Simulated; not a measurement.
System: Al₂Cu.

```xyz
12
Lattice="6.0670 0.0000 0.0000 0.0000 6.0670 0.0000 0.0000 0.0000 4.8770" Properties=species:S:1:pos:R:3 pbc="T T T"
Cu    0.0000    0.0000    3.6578
Cu    3.0335    3.0335    1.2192
Cu    0.0000    0.0000    1.2192
Cu    3.0335    3.0335    3.6578
Al    0.9592    2.0743    2.4385
Al    3.9927    5.1078    0.0000
Al    5.1078    2.0743    0.0000
Al    2.0743    5.1078    2.4385
Al    2.0743    0.9592    0.0000
Al    5.1078    3.9927    2.4385
Al    0.9592    3.9927    0.0000
Al    3.9927    0.9592    2.4385
```

Space group I4/mcm; computed pressure about −3 GPa in this cell.

These are results of Kohn-Sham DFT of a periodic cell, PBEsol, built-in PAW, not measurements.

Predict the valence pseudo-density and electron localisation function between the atoms.

Answer. Al–Al (2.71 Å): ρ at the midpoint is about 0.25 e/Å³; the ELF peaks at about 0.85 between the atoms.
Al–Al (2.90 Å): ρ at the midpoint is about 0.19 e/Å³; the ELF peaks at about 0.65 between the atoms.

Does the calculation make it a metal, or give it a gap?

Answer. It has no gap at the Fermi level at this level of theory.

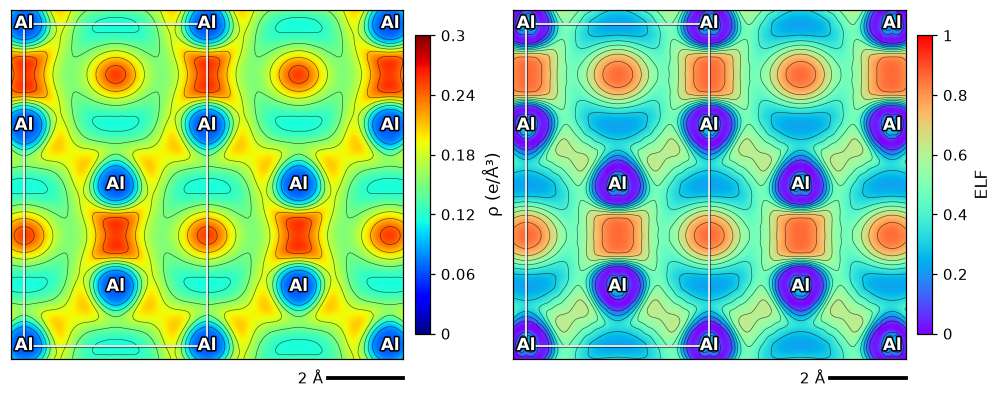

Computed valence pseudo-density and electron localisation function on the (110) plane of the conventional cell, in this order. 

Run time: a run of the PBEsol single point behind this (6 atoms in its input) needed 4.7 s on one thread of Intel Xeon at 2.3 GHz, with a peak memory of 0.44 GiB. The command was `dft run input.yaml --threads 1 --pin off --max-ram 3584MiB --backend cpu --events-out ev --progress --plain --runs-dir out`. The host was shared with other jobs. The program was a development build.
